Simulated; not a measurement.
```xyz
12
Lattice="5.0584 0.0000 0.0000 0.0000 5.0584 0.0000 0.0000 0.0000 5.0584" Properties=species:S:1:pos:R:3 pbc="T T T"
Hf    0.0000    0.0000    0.0000
Hf    2.5292    2.5292    0.0000
Hf    2.5292    0.0000    2.5292
Hf    0.0000    2.5292    2.5292
O     1.2646    1.2646    1.2646
O     3.7938    3.7938    1.2646
O     3.7938    1.2646    3.7938
O     1.2646    3.7938    3.7938
O     3.7938    1.2646    1.2646
O     1.2646    3.7938    1.2646
O     1.2646    1.2646    3.7938
O     3.7938    3.7938    3.7938
```

Space group Fm-3m; started from the measured structure prototype, which need not be the ambient phase.

Level of theory: DFT, dielectric-dependent PBE0 (fraction 1/eps_inf of PBE), plane waves, PAW.

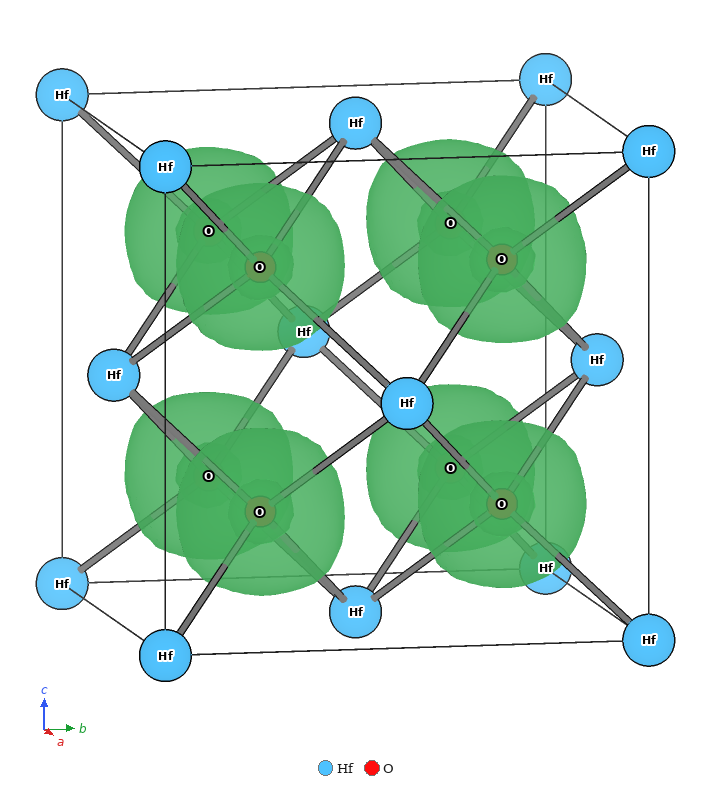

HfO₂. Isosurface of the ELF at 0.65 (green), seen slightly off an axis. Only the valence region is drawn (cores and ρ < 0.01 e/Å³ removed). Sticks mark near contacts.

> Where are the electrons localised?

The surface consists of eight regions wrapped around O (the valence shell of each), counted in one cell of 12 atoms. Regions shared between cells count once. Along the contacts the grid gives the following. Hf–O (2.19 Å): the ELF peaks at about 0.85 in the valence shell of O, 0.7 Å from its nucleus, and drops to about 0.15 between the two atoms: no shared electron pair shows on this line.

Run time: the run behind this (3 atoms in its input) needed 2.1 min (wall time) on 2 threads of Arm Neoverse N1. Launch command: `dft run input.yaml --threads 2 --pin off --max-ram 2211MiB --backend cpu --events-out ev --progress --plain --runs-dir out`. The host was shared, and the program was a development build.
